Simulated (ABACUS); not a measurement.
## Run report: C, band-structure run (part 2 of 2)

The same run, continued: C (P6₃/mmc, 12 atoms in the cell); Kohn-Sham DFT of a periodic cell, r2SCAN, SG15 ONCV 1.2 PBE, no spin polarisation (ABACUS 3.10.1); cutoff 1292.54 eV, fermi-dirac of 0.05 eV. The structure derives from an entry of the Crystallography Open Database. It belongs to a series of runs on one base structure; here: bands on the converged density.

Geometry of the input (Å; fractional positions):
```
2.5221  0.0000  0.0000
-1.2611  2.1842  0.0000
0.0000  0.0000  12.3557
C  0.6667  0.3333  0.3542
C  0.3333  0.6667  0.8542
C  0.6667  0.3333  0.1458
C  0.3333  0.6667  0.6458
C  0.6667  0.3333  0.4792
C  0.3333  0.6667  0.9792
C  0.6667  0.3333  0.0208
C  0.3333  0.6667  0.5208
C  0.0000  0.0000  0.8125
C  0.0000  0.0000  0.3125
C  0.0000  0.0000  0.6875
C  0.0000  0.0000  0.1875
```

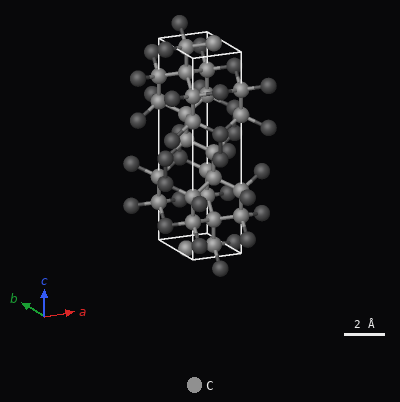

The input geometry (ball-and-stick view of the cell of the calculation, seen at an oblique angle; neighbours outside the cell are drawn fainter). An atom can appear more than once, as a periodic image.

**The program's output, continued**
```
----------------------------------------------------------
     Energy           Rydberg                 eV
----------------------------------------------------------
 E_KohnSham     -135.9943815966      -1850.2984856997
 E_KS(sigma->0) -135.9943815966      -1850.2984856997
 E_Harris       -135.9943815966      -1850.2984856997
 E_band         13.8198377251        188.0285384966
 E_one_elec     48.1974031439        655.7593115608
 E_Hartree      11.6782439074        158.8906597750
 E_xc           -42.4987583039       -578.2252708583
 E_Ewald        -153.3712703440      -2086.7231861773
 E_entropy(-TS) -0.0000000000        -0.0000000000
 E_descf        0.0000000000         0.0000000000
 E_exx          0.0000000000         0.0000000000
 E_Fermi        1.1205257159         15.2455344921
----------------------------------------------------------

 charge density convergence is achieved
 final etot is -1850.2984857 eV
 EFERMI = 15.245534492 eV

 STATE ENERGY(eV) AND OCCUPATIONS    NSPIN == 1
 1/15 kpoint (Cartesian) = 0.0000 0.0000 0.0000 (7195 pws)
       1       -9.47070      0.0350877
       2       -8.69221      0.0350877
       3       -8.64349      0.0350877
       4       -6.32876      0.0350877
       5       -6.30901      0.0350877
       6       -3.52129      0.0350877
       7      -0.752396      0.0350877
       8        3.35678      0.0350877
       9        3.39719      0.0350877
      10        9.28813      0.0350877
      11        9.36624      0.0350877
      12        10.3019      0.0350877
      13        10.3019      0.0350877
      14        10.7753      0.0350877
      15        10.7753      0.0350877
      16        10.9458      0.0350877
      17        10.9458      0.0350877
      18        12.2517      0.0350877
      19        12.2517      0.0350877
      20        12.3978      0.0350877
      21        12.3978      0.0350877
      22        13.2938      0.0350877
      23        13.4540      0.0350877
      24        13.4540      0.0350877
      25        18.9941    9.66379e-35
      26        18.9941    9.66379e-35
      27        19.3793    4.36509e-38
      28        20.1415    1.04570e-44
      29        20.1415    1.04570e-44
      30        20.6792    2.23273e-49
      31        20.6792    2.23272e-49
      32        20.6993    1.49456e-49
      33        21.2838    1.25241e-54
      34        21.5027    1.56959e-56
      35        21.7875    5.28091e-59

 2/15 kpoint (Cartesian) = 0.033041 0.019076 0.0000 (7225 pws)
       1       -9.29229      0.0350877
       2       -8.51533      0.0350877
       3       -8.46602      0.0350877
       4       -6.15681      0.0350877
       5       -6.13633      0.0350877
       6       -3.36008      0.0350877
       7      -0.592901      0.0350877
       8        3.48092      0.0350877
       9        3.52229      0.0350877
      10        9.26804      0.0350877
      11        9.34922      0.0350877
      12        9.37009      0.0350877
      13        9.90022      0.0350877
      14        9.90503      0.0350877
      15        10.0522      0.0350877
      16        10.4295      0.0350877
      17        10.5612      0.0350877
      18        11.4310      0.0350877
      19        11.6046      0.0350877
      20        11.9779      0.0350877
      21        12.0839      0.0350877
      22        12.6759      0.0350877
      23        13.0091      0.0350877
      24        13.1764      0.0350877
      25        19.0846    1.58349e-35
      26        19.4109    2.31685e-38
      27        19.6639    1.47158e-40
      28        20.0443    7.30531e-44
      29        20.5097    6.62711e-48
      30        20.6161    7.88690e-49
      31        21.0703    8.95246e-53
      32        21.2098    5.49239e-54
      33        21.6830    4.26405e-58
      34        21.8736    9.42550e-60
      35        22.1735    2.34405e-62

 3/15 kpoint (Cartesian) = 0.066082 0.038153 0.0000 (7203 pws)
       1       -8.75915      0.0350877
       2       -7.98708      0.0350877
       3       -7.93580      0.0350877
       4       -5.64419      0.0350877
       5       -5.62112      0.0350877
       6       -2.87901      0.0350877
       7      -0.131090      0.0350877
       8        3.81817      0.0350877
       9        3.86068      0.0350877
      10        7.24025      0.0350877
      11        7.77431      0.0350877
      12        7.94658      0.0350877
      13        8.98748      0.0350877
      14        9.01822      0.0350877
      15        9.10134      0.0350877
      16        9.62096      0.0350877
      17        9.70314      0.0350877
      18        9.71908      0.0350877
      19        10.1344      0.0350877
      20        10.8738      0.0350877
      21        11.2798      0.0350877
      22        11.3271      0.0350877
      23        12.3136      0.0350877
      24        12.4830      0.0350877
      25        18.7699    8.57190e-33
      26        19.5400    1.75290e-39
      27        19.7475    2.76678e-41
      28        20.3796    8.93545e-47
      29        20.6524    3.81371e-49
      30        21.3601    2.72242e-55
      31        21.7981    4.26958e-59
      32        21.8072    3.55829e-59
      33        22.0905    1.23252e-61
      34        22.3666    4.92009e-64
      35        22.5590    1.05055e-65

 4/15 kpoint (Cartesian) = 0.099124 0.057229 0.0000 (7189 pws)
       1       -7.87862      0.0350877
       2       -7.11623      0.0350877
       3       -7.06049      0.0350877
       4       -4.80329      0.0350877
       5       -4.77402      0.0350877
       6       -2.08856      0.0350877
       7       0.547346      0.0350877
       8        3.98418      0.0350877
       9        4.08568      0.0350877
      10        4.96521      0.0350877
      11        5.46384      0.0350877
      12        5.74555      0.0350877
      13        7.11250      0.0350877
      14        7.13183      0.0350877
      15        8.08667      0.0350877
      16        8.68976      0.0350877
      17        8.73130      0.0350877
      18        8.78742      0.0350877
      19        9.24389      0.0350877
      20        9.78155      0.0350877
      21        10.4600      0.0350877
      22        10.4742      0.0350877
      23        11.3963      0.0350877
      24        11.6733      0.0350877
      25        18.2642    2.11475e-28
      26        19.0415    3.74896e-35
      27        19.3462    8.46209e-38
      28        20.7850    2.69254e-50
      29        21.0991    5.03055e-53
      30        21.3452    3.66177e-55
      31        21.6185    1.54976e-57
      32        22.5106    2.76639e-65
      33        22.7187    4.30541e-67
      34        23.1040    1.93879e-70
      35        23.2585    8.81618e-72

 5/15 kpoint (Cartesian) = 0.13216 0.076305 0.0000 (7187 pws)
       1       -6.66833      0.0350877
       2       -5.92567      0.0350877
       3       -5.85869      0.0350877
       4       -3.67372      0.0350877
       5       -3.62598      0.0350877
       6       -1.02880      0.0350877
       7       0.897295      0.0350877
       8        2.12020      0.0350877
       9        2.58247      0.0350877
      10        3.32225      0.0350877
      11        4.26992      0.0350877
      12        4.30182      0.0350877
      13        5.85455      0.0350877
      14        6.09812      0.0350877
      15        6.46471      0.0350877
      16        7.32926      0.0350877
      17        7.99485      0.0350877
      18        8.03924      0.0350877
      19        8.58099      0.0350877
      20        9.57458      0.0350877
      21        9.75989      0.0350877
      22        9.76043      0.0350877
      23        10.5586      0.0350877
      24        10.9823      0.0350877
      25        17.9556    1.01427e-25
      26        18.7606    1.03124e-32
      27        18.9886    1.08048e-34
      28        20.6045    9.94223e-49
      29        20.8390    9.13939e-51
      30        21.1753    1.09687e-53
      31        21.6462    8.90525e-58
      32        21.9447    2.27258e-60
      33        22.4919    4.02115e-65
      34        23.6209    6.27102e-75
      35        23.7361    6.26585e-76

 6/15 kpoint (Cartesian) = 0.16521 0.095382 0.0000 (7160 pws)
       1       -5.17960      0.0350877
       2       -4.50047      0.0350877
       3       -4.38728      0.0350877
       4       -2.50770      0.0350877
       5       -2.33858      0.0350877
       6      -0.332909      0.0350877
       7      -0.179944      0.0350877
       8      0.0738461      0.0350877
       9        1.02234      0.0350877
      10        1.98051      0.0350877
      11        2.25120      0.0350877
      12        3.93901      0.0350877
      13        4.31569      0.0350877
      14        5.96424      0.0350877
      15        6.75292      0.0350877
      16        6.84640      0.0350877
      17        7.52174      0.0350877
      18        7.56117      0.0350877
      19        7.75267      0.0350877
      20        9.16221      0.0350877
      21        9.29845      0.0350877
      22        9.30511      0.0350877
      23        9.91963      0.0350877
      24        10.5323      0.0350877
      25        17.9733    7.11213e-26
      26        18.7859    6.22284e-33
      27        18.7960    5.08007e-33
      28        19.8226    6.15020e-42
      29        20.5875    1.39782e-48
      30        20.7687    3.73224e-50
      31        21.0960    5.35275e-53
      32        22.1898    1.68899e-62
      33        22.3197    1.25768e-63
      34        22.5666    9.02084e-66
      35        22.7124    4.88504e-67

[... levels at 9 further k points ...]

 --------------------------------------------
 !FINAL_ETOT_IS -1850.298485699677 eV
 --------------------------------------------

 Output bands in file: OUT.C/BANDS_1.dat
```

**Standard output**
```
ABACUS v3.10.1

               Atomic-orbital Based Ab-initio Computation at UStc

 dft_functional readin is: MGGA_X_R2SCAN+MGGA_C_R2SCAN
 dft_functional in pseudopot file is: PBE
 Please make sure this is what you need
 UNIFORM GRID DIM        : 30 * 30 * 150
 UNIFORM GRID DIM(BIG)   : 30 * 30 * 150
func,idMGGA_X_R2SCAN 497
func,idMGGA_C_R2SCAN 498
 ---------------------------------------------------------
 ---------------------------------------------------------
 SPIN    KPOINTS         PROCESSORS  THREADS
 1       57              4           4
 ---------------------------------------------------------
 Use plane wave basis
 ---------------------------------------------------------
 ELEMENT NATOM       XC
 C       12
 ---------------------------------------------------------
 Initial plane wave basis and FFT box
 ---------------------------------------------------------
 -------------------------------------------
 NONSELF-CONSISTENT :
 -------------------------------------------
 START CHARGE      : file
 ITER       ETOT/eV          EDIFF/eV         DRHO         DKIN     TIME/s
 DA1     -1.85029849e+03   0.00000000e+00   0.0000e+00   0.0000e+00  94.30
```
